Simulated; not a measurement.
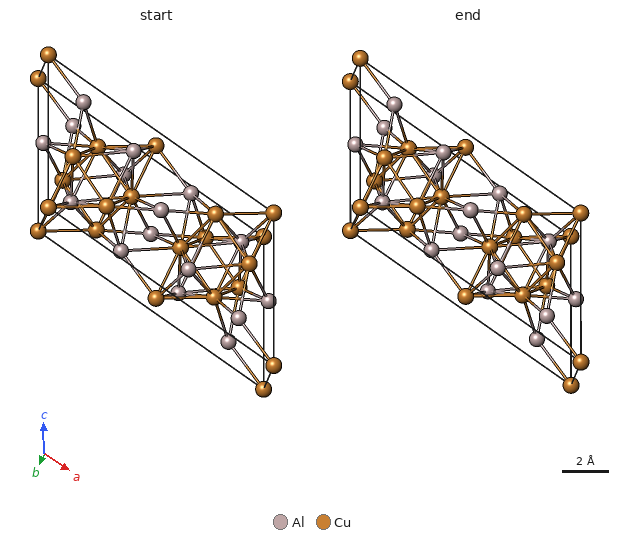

The structure of solid AlCu (set up in P-1) before (left) and after (right) a relaxation, at one scale.

Style: ball-and-stick. Shown: the larger cell on standard axes (2 times the calculation's cell), from a free direction.

Case: relaxed again under DFT LDA, scalar-relativistic, plane waves, PAW.

All numbers below come from an electronic-structure code, DFT LDA, scalar-relativistic, plane waves, PAW.

Input file:
```yaml
crystal:
  lattice:
    - [4.1035033564, 0.0058786157, 0.0031682488]
    - [2.0426659435, 6.0461897328, -0.0015130627]
    - [2.0525342321, 2.1091145193, 5.6879959464]
  atoms:
    - { symbol: Al, position: [0.5, 0.5, 0.5] }
    - { symbol: Al, position: [0.8443636019, 0.4607819549, 0.8503677468] }
    - { symbol: Al, position: [0.1556363981, 0.5392180451, 0.1496322532] }
    - { symbol: Al, position: [0.621805651, 0.9947616885, 0.7616900619] }
    - { symbol: Al, position: [0.378194349, 0.0052383115, 0.2383099381] }
    - { symbol: Cu, position: [0.0, 0.0, 0.0] }
    - { symbol: Cu, position: [0.7420148174, 0.2409842758, 0.275223776] }
    - { symbol: Cu, position: [0.2579851826, 0.7590157242, 0.724776224] }
    - { symbol: Cu, position: [0.8909596277, 0.7719547618, 0.4461368727] }
    - { symbol: Cu, position: [0.1090403723, 0.2280452382, 0.5538631273] }
basis:
  ecutwfc: 420
kpoints:
  mp_grid: { grid: [10, 6, 6] }
hamiltonian:
  xc: lda
scf:
  occupations: { method: gaussian, width: 0.1 }
output:
  forces: true
  stress: true
  eigenvalues: true
relax:
  adjacent_minimum: "off"
  f_tol: 0.005
  max_steps: 50
  cell: { stress_tol: 0.05 }
```

Run as
```bash
dft run input.yaml --threads 2 --pin off --max-ram 5120MiB --backend cpu --events-out ev --progress --plain --runs-dir out
```

Describe what moved and what it gained.

Answer. The energy falls by 24.7 meV per atom in 5 accepted moves (6 points after the start). Largest force component: 0.11 eV/Å at the start, 0.00042 eV/Å at the end. Pressure: −7.95 GPa at the start and −0.02 GPa at the end. At 1 point the geometry stayed and the basis and grid were re-selected for the new cell (energy shift of 0.4 meV per atom at most each time). The largest moves relative to the cell, 0.010 Å, are those of Al4 and Al5. Al5 goes along [−1 0 −1]. By element the largest moves are Al 0.010 Å, Cu 0.009 Å. Cell: a 12.087 → 11.829 Å (−2.1 %), b 4.104 → 4.014 Å (−2.2 %), c 6.919 → 6.758 Å (−2.3 %). Volume −6.5 %. Among the contacts that change: Al4–Cu7 2.806 → 2.726 Å, Al4–Cu9 2.695 → 2.620 Å, Cu7–Cu9 2.659 → 2.590 Å, Al2–Cu6 2.612 → 2.546 Å. The space group stays P-1 (No. 2). Cost: 7.7 min on 2 threads of Arm Neoverse V1, with other jobs on the host, peak memory 1.3 GiB.
